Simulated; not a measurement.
Geometry relaxation, with input and output: Al₈O (part 1 of 3)

The run: geometry relaxation of Al₈O (slab, 9 atoms in the cell). Method and program: DFT PBEsol, scalar-relativistic, plane waves, PAW, no spin polarisation.

The structure derives from a Materials Project entry. The input holds or restrains some coordinates. It belongs to a series of runs on one base structure; here: O put at a bridge Al-Al site.

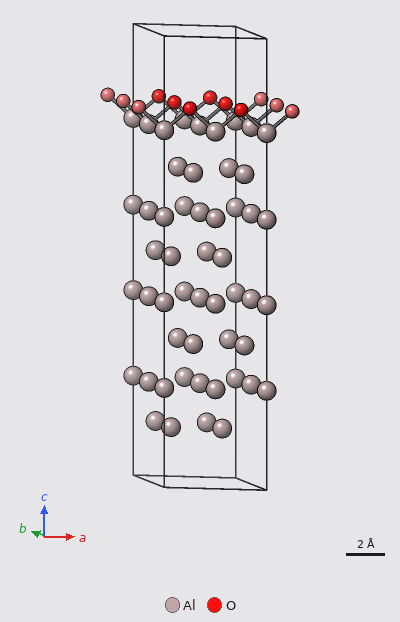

Fig. 1: The starting structure (ball-and-stick view of the 2 × 2 repeat of the cell, with the vacuum cut short, seen slightly off an axis; neighbours outside the cell are drawn fainter). An atom can appear more than once, as a periodic image.

Input file
```yaml
crystal:
  lattice:
    - [2.8362844922, 0.0, 0.0]
    - [-1.4181422461, 2.4562944226, 0.0]
    - [0.0, 0.0, 35.3137615421]
  atoms:
    - { symbol: Al, position: [0.3333333333, 0.6666666667, 0.2406993656] }
    - { symbol: Al, position: [0.0, 0.0, 0.3066945262] }
    - { symbol: Al, position: [0.6666666667, 0.3333333333, 0.3726896867] }
    - { symbol: Al, position: [0.0, 0.0, 0.4386848473] }
    - { symbol: Al, position: [0.3333333333, 0.6666666667, 0.5041562492] }
    - { symbol: Al, position: [0.0, 0.0, 0.5704373706] }
    - { symbol: Al, position: [0.6666666667, 0.3333333333, 0.6367922409] }
    - { symbol: Al, position: [0.0, 0.0, 0.7041304592] }
    - { symbol: O, position: [0.5, 1.0, 0.7386778975] }
basis:
  ecutwfc: 420
kpoints:
  mp_grid: { grid: [12, 12, 1] }
hamiltonian:
  xc: pbesol
scf:
  occupations: { method: gaussian, width: 0.1 }
output:
  forces: true
  eigenvalues: true
  write_density: true
  write_potential: true
  elf: true
  volumetric_format: npy
relax:
  adjacent_minimum: "off"
  f_tol: 0.03
  max_steps: 70
  constraints: [{ sites: [0, 1, 2, 3] }]
efield:
  axis: 3
  dipole_correction: true
  ramp_width: 0.04
```

Machine: 2 threads of Intel Xeon @ 2.70GHz, 189 GiB of memory available, shared host.

Run as:
```bash
dft run input.yaml --threads 2 --pin off --max-ram 5120MiB --backend cpu --events-out ev --progress --plain --runs-dir out
```

The program's output
```
Engine: dft, x86_64-unknown-linux-gnu
Pseudopotentials: kind: paw
Pseudopotential: Al, paw, valence charge 3, recommended cutoff 420 eV (normal), Al.paw
Pseudopotential: O, paw, valence charge 6, recommended cutoff 420 eV (normal), O.paw
Functional definition: PBEsol
  exchange = pbesol_x
  correlation = pbesol_c
Crystal: 9 atoms, lattice volume = 246.022 Å³
Basis set: ecut = 420 eV, 4871 PW (Γ), exchange–correlation on 40×40×480 points (8 copies of the dense FFT grid, shifted against one another)
Bands: 24, of which v1, the nominal top of the filled ones, is band 15 counted from 1 (14 counted from 0)
Symmetry: 2 space group operations
Space group: Cm (ITA 8), of the structure as read, at distance tolerance 6.3e-5 Å
k-points: 43 of 144 (time reversal used)
Non-local potential: Al, projectors of the file, l = 0: 2, l = 1: 2, l = 2: 1
Non-local potential: O, projectors of the file, l = 0: 2, l = 1: 2, l = 2: 1
PAW form: soft (Blöchl's): semilocal exchange-correlation on the pseudo side does not see the compensation charge
PAW frozen core: Al, regenerated for the run's functional, and the local potential with it (the file was generated under x = pbe(κ = 0.804, μ = 0.2195149727645171), c = pbe(β = 0.06672455060314922))
PAW frozen core: O, regenerated for the run's functional, and the local potential with it (the file was generated under x = pbe(κ = 0.804, μ = 0.2195149727645171), c = pbe(β = 0.06672455060314922))
PAW one-centre angular grid: Al, 110 points (default); XC on 64 Gauss nodes
PAW one-centre angular grid: O, 110 points (default); XC on 64 Gauss nodes
Initial density: superposition of atomic densities (neutral atoms: chi_scale 0, normalization atom), corrected by the library's trained network
Initial wavefunctions: pseudopotential atomic-orbital guess
Functional: x = pbesol(κ = 0.804, μ = 0.12345679012345678), c = pbesol(β = 0.046)
SCF iter   1: F=—  HF=-4756.619006 eV  |F-HF|=—  |Δ(HF+E_count)|=         —  Δρ=2.83e-3  dr2=2.44e-1  ethr=1.77e-3  p=-0.164 e·Å  D=-1.21e-1 V/Å  ΔV_dip=4.27 eV  dr2_dipole=2.06e-1  V_vac-E_F(+/−)=8.42/4.15 eV  ⟨swp⟩=10.2  Hψ=7805  notcnv=0  defer=5
efield: sawtooth ramp at fractional position 0.9697 (placed from the atoms, in the widest stretch of the axis that holds none; the zero of the levels goes with the place), width 0.0400; the density the first Hamiltonian is built on has a dipole p = -0.164 e·Å; the dipole correction subtracts the counter field D = -1.21e-1 V/Å, which shifts the + side's vacuum level by +4.27 eV against the − side's; the planar-averaged density in the ramp window peaks in size at 1.0e-5 e/Å³
preconditioner: auto → LDOS  [metal: Δε(μ)=0.039 eV  Ē_g=6.959 eV  σ=0.100 eV  W_gap=0.22  n_scr=20 (ndim 8)  ℏωp=12.5 eV  f_vac=0.397  D(μ)=3.84/eV (n_scr^D=18)  β→1.0]
SCF iter   2: F=—  HF=-4756.606642 eV  |F-HF|=—  |Δ(HF+E_count)|=   1.24e-2  Δρ=2.11e-3  dr2=5.75e-2  ethr=8.12e-4  p=-0.182 e·Å  D=-1.34e-1 V/Å  ΔV_dip=4.73 eV  dr2_dipole=3.02e-2  V_vac-E_F(+/−)=8.81/4.08 eV  ⟨swp⟩=2.3  Hψ=1871  notcnv=0  defer=75
SCF iter   3: F=—  HF=-4756.603204 eV  |F-HF|=—  |Δ(HF+E_count)|=   3.44e-3  Δρ=4.14e-4  dr2=1.14e-3  ethr=1.92e-4  p=-0.176 e·Å  D=-1.30e-1 V/Å  ΔV_dip=4.58 eV  dr2_dipole=2.22e-4  V_vac-E_F(+/−)=8.70/4.13 eV  ⟨swp⟩=2.3  Hψ=1358  notcnv=0  defer=75
SCF iter   4: F=—  HF=-4756.603188 eV  |F-HF|=—  |Δ(HF+E_count)|=   1.65e-5  Δρ=1.44e-4  dr2=1.29e-4  ethr=3.79e-6  p=-0.176 e·Å  D=-1.29e-1 V/Å  ΔV_dip=4.57 eV  dr2_dipole=3.03e-5  V_vac-E_F(+/−)=8.71/4.14 eV  ⟨swp⟩=2.6  Hψ=1838  notcnv=0  defer=72
iter 5 did not close the SCF: its close was put off for the readings that it lacked (scf_convergence_deferred on its scf_iter line)
SCF iter   5: F=-4756.603181 eV  HF=-4756.603190 eV  |F-HF|=8.42e-6  |Δ(HF+E_count)|=   2.00e-6  Δρ=3.05e-5  dr2=7.48e-6  ethr=4.29e-7  p=-0.176 e·Å  D=-1.30e-1 V/Å  ΔV_dip=4.57 eV  dr2_dipole=3.01e-6  V_vac-E_F(+/−)=8.71/4.14 eV  ⟨swp⟩=2.0  Hψ=1462  notcnv=0  defer=72
SCF iter   6: F=-4756.603190 eV  HF=-4756.603190 eV  |F-HF|=2.16e-7  |Δ(HF+E_count)|=   5.86e-7  Δρ=9.65e-6  dr2=3.31e-7  ethr=2.49e-8  p=-0.176 e·Å  D=-1.29e-1 V/Å  ΔV_dip=4.57 eV  dr2_dipole=4.88e-10  V_vac-E_F(+/−)=8.71/4.14 eV  ⟨swp⟩=21.8  Hψ=11703  notcnv=0
SCF 1 converged in 6 iterations: F = -4756.603190 eV  dr2 = 3.31e-7
  greatest PAW one-centre occupation: 0.876 electrons in one spin orbital (limit 2), on the O atom at site 8 (counted from 0), in its partial waves of l = 0
relax step   1: F+E_penalty+E_count = -4756.60319036 eV  Δ(F+E_penalty+E_count) = +0.000e0 eV  max|allowed force component| = 4.652e0 eV/Å  Δτ_max = 0.0000 Å  (6 SCF iters, dr2 threshold 2.25e-5 eV, accepted)
Initial density: handed on by an earlier stage of this run
Initial wavefunctions: those handed on with the density
iter 1 solved again at ethr=1.15e-3 eV; its pass at ethr=3.10e-3 eV (dr2=3.46e-1 eV) is discarded
SCF iter   1: F=—  HF=-4757.239007 eV  |F-HF|=—  |Δ(HF+E_count)|=         —  Δρ=1.05e-2  dr2=4.87e-1  ethr=1.15e-3  p=-0.176 e·Å  D=-1.29e-1 V/Å  ΔV_dip=4.57 eV  dr2_dipole=1.64e-1  V_vac-E_F(+/−)=8.74/4.17 eV  ⟨swp⟩=1.5  Hψ=5109  notcnv=0  defer=109
efield: sawtooth ramp at fractional position 0.9697 (handed on by an earlier solve), width 0.0400; the density the first Hamiltonian is built on has a dipole p = -0.176 e·Å; the dipole correction subtracts the counter field D = -1.29e-1 V/Å, which shifts the + side's vacuum level by +4.57 eV against the − side's; the planar-averaged density in the ramp window peaks in size at 1.3e-6 e/Å³
preconditioner: auto → LDOS  [metal: Δε(μ)=0.032 eV  Ē_g=7.114 eV  σ=0.100 eV  W_gap=0.18  n_scr=20 (ndim 8)  ℏωp=12.5 eV  f_vac=0.401  D(μ)=3.21/eV (n_scr^D=16)  β→1.0]
SCF iter   2: F=—  HF=-4757.204652 eV  |F-HF|=—  |Δ(HF+E_count)|=   3.44e-2  Δρ=6.69e-3  dr2=1.16e-1  ethr=1.15e-3  p=-0.133 e·Å  D=-9.78e-2 V/Å  ΔV_dip=3.45 eV  dr2_dipole=1.04e-2  V_vac-E_F(+/−)=7.60/4.15 eV  ⟨swp⟩=2.5  Hψ=1881  notcnv=0  defer=109
SCF iter   3: F=—  HF=-4757.173404 eV  |F-HF|=—  |Δ(HF+E_count)|=   3.12e-2  Δρ=1.09e-3  dr2=1.97e-3  ethr=3.88e-4  p=-0.159 e·Å  D=-1.17e-1 V/Å  ΔV_dip=4.12 eV  dr2_dipole=6.63e-7  V_vac-E_F(+/−)=8.28/4.16 eV  ⟨swp⟩=2.1  Hψ=2242  notcnv=0  defer=112
SCF iter   4: F=—  HF=-4757.172792 eV  |F-HF|=—  |Δ(HF+E_count)|=   6.12e-4  Δρ=2.17e-4  dr2=1.17e-4  ethr=6.55e-6  p=-0.157 e·Å  D=-1.15e-1 V/Å  ΔV_dip=4.07 eV  dr2_dipole=2.13e-6  V_vac-E_F(+/−)=8.23/4.16 eV  ⟨swp⟩=2.6  Hψ=1708  notcnv=0  defer=112
SCF iter   5: F=-4757.172798 eV  HF=-4757.172798 eV  |F-HF|=5.03e-7  |Δ(HF+E_count)|=   6.13e-6  Δρ=4.17e-5  dr2=6.50e-6  ethr=3.33e-7  p=-0.156 e·Å  D=-1.15e-1 V/Å  ΔV_dip=4.06 eV  dr2_dipole=3.16e-9  V_vac-E_F(+/−)=8.22/4.16 eV  ⟨swp⟩=23.2  Hψ=12395  notcnv=0
SCF 2 converged in 5 iterations: F = -4757.172798 eV  dr2 = 6.50e-6
  greatest PAW one-centre occupation: 0.874 electrons in one spin orbital (limit 2), on the O atom at site 8 (counted from 0), in its partial waves of l = 0
relax step   2: F+E_penalty+E_count = -4757.17279775 eV  Δ(F+E_penalty+E_count) = -5.696e-1 eV  max|allowed force component| = 3.162e0 eV/Å  Δτ_max = 0.1926 Å  (5 SCF iters, dr2 threshold 1.00e-4 eV, accepted)
SCF iter   1: F=—  HF=-4757.755534 eV  |F-HF|=—  |Δ(HF+E_count)|=         —  Δρ=1.16e-2  dr2=9.88e-1  ethr=3.10e-3  p=-0.156 e·Å  D=-1.15e-1 V/Å  ΔV_dip=4.06 eV  dr2_dipole=6.34e-1  V_vac-E_F(+/−)=8.17/4.11 eV  ⟨swp⟩=4.1  Hψ=4005  notcnv=0  defer=82
efield: sawtooth ramp at fractional position 0.9697 (handed on by an earlier solve), width 0.0400; the density the first Hamiltonian is built on has a dipole p = -0.156 e·Å; the dipole correction subtracts the counter field D = -1.15e-1 V/Å, which shifts the + side's vacuum level by +4.06 eV against the − side's; the planar-averaged density in the ramp window peaks in size at 6.5e-7 e/Å³
preconditioner: auto → LDOS  [metal: Δε(μ)=0.071 eV  Ē_g=7.339 eV  σ=0.100 eV  W_gap=0.38  n_scr=20 (ndim 8)  ℏωp=12.5 eV  f_vac=0.401  D(μ)=3.16/eV (n_scr^D=16)  β→1.0]
SCF iter   2: F=—  HF=-4757.709217 eV  |F-HF|=—  |Δ(HF+E_count)|=   4.63e-2  Δρ=1.17e-2  dr2=2.91e-1  ethr=3.10e-3  p=-0.037 e·Å  D=-2.75e-2 V/Å  ΔV_dip=0.97 eV  dr2_dipole=4.58e-2  V_vac-E_F(+/−)=5.14/4.17 eV  ⟨swp⟩=2.8  Hψ=2371  notcnv=0  defer=107
SCF iter   3: F=—  HF=-4757.610748 eV  |F-HF|=—  |Δ(HF+E_count)|=   9.85e-2  Δρ=2.49e-3  dr2=1.15e-2  ethr=9.71e-4  p=-0.096 e·Å  D=-7.10e-2 V/Å  ΔV_dip=2.51 eV  dr2_dipole=3.59e-4  V_vac-E_F(+/−)=6.65/4.14 eV  ⟨swp⟩=2.5  Hψ=2113  notcnv=0  defer=110
SCF iter   4: F=—  HF=-4757.606919 eV  |F-HF|=—  |Δ(HF+E_count)|=   3.83e-3  Δρ=2.27e-4  dr2=2.20e-4  ethr=3.82e-5  p=-0.091 e·Å  D=-6.71e-2 V/Å  ΔV_dip=2.37 eV  dr2_dipole=1.54e-4  V_vac-E_F(+/−)=6.51/4.14 eV  ⟨swp⟩=2.3  Hψ=1646  notcnv=0  defer=110
SCF iter   5: F=-4757.606874 eV  HF=-4757.606876 eV  |F-HF|=2.33e-6  |Δ(HF+E_count)|=   4.26e-5  Δρ=5.76e-5  dr2=9.91e-6  ethr=3.33e-7  p=-0.090 e·Å  D=-6.62e-2 V/Å  ΔV_dip=2.34 eV  dr2_dipole=1.87e-6  V_vac-E_F(+/−)=6.47/4.14 eV  ⟨swp⟩=24.9  Hψ=13032  notcnv=0
SCF 3 converged in 5 iterations: F = -4757.606874 eV  dr2 = 9.91e-6
  greatest PAW one-centre occupation: 0.873 electrons in one spin orbital (limit 2), on the O atom at site 8 (counted from 0), in its partial waves of l = 0
relax step   3: F+E_penalty+E_count = -4757.60687378 eV  Δ(F+E_penalty+E_count) = -4.341e-1 eV  max|allowed force component| = 1.378e0 eV/Å  Δτ_max = 0.1941 Å  (5 SCF iters, dr2 threshold 1.00e-4 eV, accepted)
iter 1 solved again at ethr=1.55e-3 eV; its pass at ethr=3.10e-3 eV (dr2=4.66e-1 eV) is discarded
SCF iter   1: F=—  HF=-4758.288838 eV  |F-HF|=—  |Δ(HF+E_count)|=         —  Δρ=8.44e-3  dr2=4.58e-1  ethr=1.55e-3  p=-0.090 e·Å  D=-6.62e-2 V/Å  ΔV_dip=2.34 eV  dr2_dipole=2.61e-1  V_vac-E_F(+/−)=6.46/4.12 eV  ⟨swp⟩=1.1  Hψ=5464  notcnv=0  defer=83
efield: sawtooth ramp at fractional position 0.9697 (handed on by an earlier solve), width 0.0400; the density the first Hamiltonian is built on has a dipole p = -0.090 e·Å; the dipole correction subtracts the counter field D = -6.62e-2 V/Å, which shifts the + side's vacuum level by +2.34 eV against the − side's; the planar-averaged density in the ramp window peaks in size at 2.0e-6 e/Å³
preconditioner: auto → LDOS  [metal: Δε(μ)=0.063 eV  Ē_g=7.486 eV  σ=0.100 eV  W_gap=0.34  n_scr=20 (ndim 8)  ℏωp=12.5 eV  f_vac=0.403  D(μ)=2.87/eV (n_scr^D=16)  β→1.0]
SCF iter   2: F=—  HF=-4758.226391 eV  |F-HF|=—  |Δ(HF+E_count)|=   6.24e-2  Δρ=5.03e-3  dr2=1.02e-1  ethr=1.53e-3  p=-0.016 e·Å  D=-1.21e-2 V/Å  ΔV_dip=0.43 eV  dr2_dipole=4.50e-2  V_vac-E_F(+/−)=4.60/4.17 eV  ⟨swp⟩=2.8  Hψ=2106  notcnv=0  defer=89
SCF iter   3: F=—  HF=-4758.195485 eV  |F-HF|=—  |Δ(HF+E_count)|=   3.09e-2  Δρ=1.18e-3  dr2=3.38e-3  ethr=3.40e-4  p=-0.053 e·Å  D=-3.92e-2 V/Å  ΔV_dip=1.39 eV  dr2_dipole=2.80e-5  V_vac-E_F(+/−)=5.53/4.15 eV  ⟨swp⟩=2.6  Hψ=2141  notcnv=0  defer=109
SCF iter   4: F=—  HF=-4758.194312 eV  |F-HF|=—  |Δ(HF+E_count)|=   1.17e-3  Δρ=3.41e-4  dr2=2.09e-4  ethr=1.13e-5  p=-0.048 e·Å  D=-3.53e-2 V/Å  ΔV_dip=1.25 eV  dr2_dipole=8.21e-6  V_vac-E_F(+/−)=5.39/4.15 eV  ⟨swp⟩=3.0  Hψ=1776  notcnv=0  defer=109
SCF iter   5: F=-4758.194273 eV  HF=-4758.194284 eV  |F-HF|=1.10e-5  |Δ(HF+E_count)|=   2.79e-5  Δρ=6.02e-5  dr2=1.39e-5  ethr=3.33e-7  p=-0.048 e·Å  D=-3.56e-2 V/Å  ΔV_dip=1.26 eV  dr2_dipole=4.32e-6  V_vac-E_F(+/−)=5.40/4.15 eV  ⟨swp⟩=25.8  Hψ=12955  notcnv=0
SCF 4 converged in 5 iterations: F = -4758.194273 eV  dr2 = 1.39e-5
  greatest PAW one-centre occupation: 0.868 electrons in one spin orbital (limit 2), on the O atom at site 8 (counted from 0), in its partial waves of l = 0
relax step   4: F+E_penalty+E_count = -4758.19427274 eV  Δ(F+E_penalty+E_count) = -5.874e-1 eV  max|allowed force component| = 2.225e0 eV/Å  Δτ_max = 0.1960 Å  (5 SCF iters, dr2 threshold 1.00e-4 eV, accepted)
iter 1 solved again at ethr=9.68e-4 eV; its pass at ethr=3.10e-3 eV (dr2=2.91e-1 eV) is discarded
```

Run time: the PBEsol relaxation behind this (9 atoms in its input) needed 2.4 min of wall time on 2 threads of Intel Xeon at 2.7 GHz. The machine was shared, so the time is rough. The program was a development build.
